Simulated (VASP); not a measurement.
## What a change does: geometry relaxation on W

System: W (Fm-3m, 1 atom in the cell).
Method of the first run: Kohn-Sham DFT of a periodic cell, r2SCAN, VASP PAW PBE potentials, recommended, no spin polarisation (VASP 6.6.1).

The structure derives from an entry of the Crystallography Open Database. 

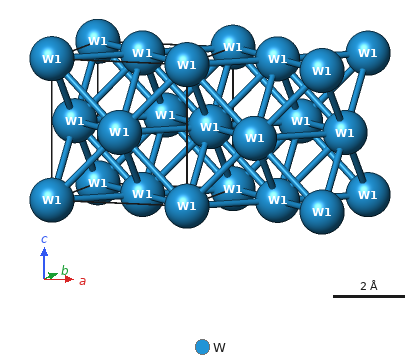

The input geometry (ball-and-stick view of the cell 4 times as large as that of the calculation, set on its symmetry axes, repeated 2 × 1 × 1, seen slightly off an axis; atoms are numbered from 1 in the order of the input).

INCAR, the first run:
```
SYSTEM = W
PREC = Accurate
ENCUT = 600
EDIFF = 1E-6
ISMEAR = -1
SIGMA = 0.05
LREAL = .FALSE.
LASPH = .TRUE.
NELM = 80
ALGO = Normal
ISIF = 3
LWAVE = .FALSE.
LCHARG = .FALSE.
METAGGA = R2SCAN
LMIXTAU = .TRUE.
IBRION = 2
NSW = 40
EDIFFG = -0.005
```

KPOINTS, the first run:
```
Automatic mesh
0
G
  11 11 11
  0 0 0
```

POSCAR, the first run:
```
W
1.0
    0.0000000000      2.0300000000      2.0300000000
    2.0300000000      0.0000000000      2.0300000000
    2.0300000000      2.0300000000      0.0000000000
W
1
Direct
    0.0000000000      0.0000000000      0.0000000000
```

Launched with:
```bash
cat potpaw_PBE.64/W_sv/POTCAR > POTCAR
mpirun -np 1 vasp_std > vasp.out
```

Hardware: 1 thread of Intel Xeon (Granite Rapids), 192 GiB of memory available, shared host.

OSZICAR and lines of OUTCAR (the first run):
```
N       E                     dE             d eps       ncg     rms          rms(c)
DAV:   1     0.424982660751E+02    0.42498E+02   -0.89015E+03  1240   0.163E+03
DAV:   2    -0.532923600285E+02   -0.95791E+02   -0.93399E+02  1346   0.361E+02
DAV:   3    -0.551231162915E+02   -0.18308E+01   -0.17983E+01  1375   0.480E+01
DAV:   4    -0.551347786613E+02   -0.11662E-01   -0.11662E-01  1331   0.419E+00
DAV:   5    -0.551348855111E+02   -0.10685E-03   -0.10685E-03  1382   0.411E-01    0.200E+01
DAV:   6    -0.503113220425E+02    0.48236E+01   -0.23678E+00  1274   0.224E+01    0.367E+00
DAV:   7    -0.509206542295E+02   -0.60933E+00   -0.16935E-01  1238   0.556E+00    0.231E+00
[...]
DAV:   6    -0.508090971754E+02   -0.56493E-06   -0.16646E-07   664   0.591E-03
   6 F= -.50809097E+02 E0= -.50804760E+02  d E =0.176469E-04
       N       E                     dE             d eps       ncg     rms          rms(c)
DAV:   1    -0.508092669289E+02   -0.17032E-03   -0.36594E-03  1268   0.971E-01    0.148E-01
DAV:   2    -0.508091309189E+02    0.13601E-03   -0.18744E-04  1256   0.189E-01    0.348E-02
DAV:   3    -0.508091122368E+02    0.18682E-04   -0.69988E-05  1277   0.111E-01    0.251E-02
DAV:   4    -0.508090920908E+02    0.20146E-04   -0.18469E-05  1265   0.588E-02    0.288E-03
DAV:   5    -0.508091166424E+02   -0.24552E-04   -0.95038E-06  1241   0.433E-02    0.149E-03
DAV:   6    -0.508091166931E+02   -0.50681E-07   -0.80774E-08   640   0.401E-03
   7 F= -.50809117E+02 E0= -.50804802E+02  d E =-.187081E-05
[... from OUTCAR:]
  free energy    TOTEN  =       -50.80911669 eV
  energy without entropy =      -50.80048690  energy(sigma->0) =      -50.80480180
 E-fermi :  10.5014     XC(G=0): -14.7941     alpha+bet :-17.7839
  free  energy   TOTEN  =       -50.8091166931 eV
  energy  without entropy=      -50.8004869000  energy(sigma->0) =      -50.80480180
```

For the second run the input was changed thus:
```diff
+LUSE_VDW = .TRUE.
+IVDW_NL = 2
+BPARAM = 11.95
+CPARAM = 0.0093
```

What does this change do to the results?

The total energies belong to different models, so their difference says nothing on which is more stable or more accurate. The volume per atom goes from 16.24 to 16.16 Å³. The number of SCF iterations is the same. On the same kind of shared host the second run took about 1.9 times as long.

OSZICAR and lines of OUTCAR (the second run):
```
N       E                     dE             d eps       ncg     rms          rms(c)
DAV:   1     0.439097650761E+02    0.43910E+02   -0.88833E+03  1232   0.163E+03
DAV:   2    -0.530660725652E+02   -0.96976E+02   -0.94596E+02  1346   0.363E+02
DAV:   3    -0.549237037934E+02   -0.18576E+01   -0.18243E+01  1381   0.483E+01
DAV:   4    -0.549356386393E+02   -0.11935E-01   -0.11934E-01  1331   0.422E+00
DAV:   5    -0.549357460269E+02   -0.10739E-03   -0.10739E-03  1385   0.412E-01    0.203E+01
DAV:   6    -0.500908694673E+02    0.48449E+01   -0.23998E+00  1280   0.225E+01    0.372E+00
DAV:   7    -0.507006205995E+02   -0.60975E+00   -0.17016E-01  1241   0.556E+00    0.231E+00
[...]
DAV:   6    -0.505930704635E+02   -0.55228E-06   -0.15206E-07   661   0.565E-03
   6 F= -.50593070E+02 E0= -.50588795E+02  d E =0.166547E-04
       N       E                     dE             d eps       ncg     rms          rms(c)
DAV:   1    -0.505932262047E+02   -0.15629E-03   -0.33576E-03  1268   0.932E-01    0.143E-01
DAV:   2    -0.505931018420E+02    0.12436E-03   -0.17080E-04  1259   0.181E-01    0.337E-02
DAV:   3    -0.505930845520E+02    0.17290E-04   -0.64219E-05  1277   0.107E-01    0.242E-02
DAV:   4    -0.505930661378E+02    0.18414E-04   -0.16978E-05  1268   0.564E-02    0.285E-03
DAV:   5    -0.505930886851E+02   -0.22547E-04   -0.87466E-06  1241   0.416E-02    0.145E-03
DAV:   6    -0.505930887498E+02   -0.64756E-07   -0.73987E-08   640   0.384E-03
   7 F= -.50593089E+02 E0= -.50588834E+02  d E =-.163170E-05
[... from OUTCAR:]
  free energy    TOTEN  =       -50.59308875 eV
  energy without entropy =      -50.58457918  energy(sigma->0) =      -50.58883396
 E-fermi :  10.5605     XC(G=0): -14.8457     alpha+bet :-17.8734
  free  energy   TOTEN  =       -50.5930887498 eV
  energy  without entropy=      -50.5845791790  energy(sigma->0) =      -50.58883396
```

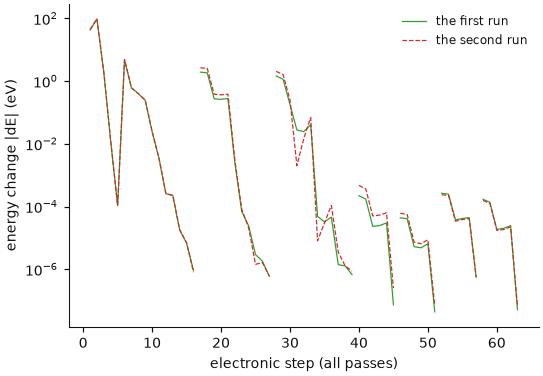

Convergence of the two runs: energy change |dE| against the electronic step. A break in a curve parts two SCF passes. The first run takes 63 steps in all, and the second run takes 63.

The two runs side by side:

| quantity | the first run | the second run |
| --- | --- | --- |
| outcome | converged | converged |
| free energy per atom (eV) | −50.8091 | −50.5931 |
| energy per atom, smearing taken to zero (eV) | −50.8048 | −50.5888 |
| gap on the mesh (eV) | 0.00 | 0.00 |
| pressure (GPa) | 0.00 | 0.00 |
| volume per atom (Å³) | 16.24 | 16.16 |
| largest force (eV/Å) | 0.000 | 0.000 |
| SCF iterations | 63 | 63 |
| irreducible k-points | 56 | 56 |

For both runs: Spin–orbit coupling is left out, which matters for W.

Time and hardware: of two timed runs behind this, the shorter took 80 s of wall time and the longer 2.6 min, on one MPI rank of Intel Xeon 6975P-C (Granite Rapids). Of these: r2SCAN cell relaxation, 80 s. The machines were shared with other jobs.
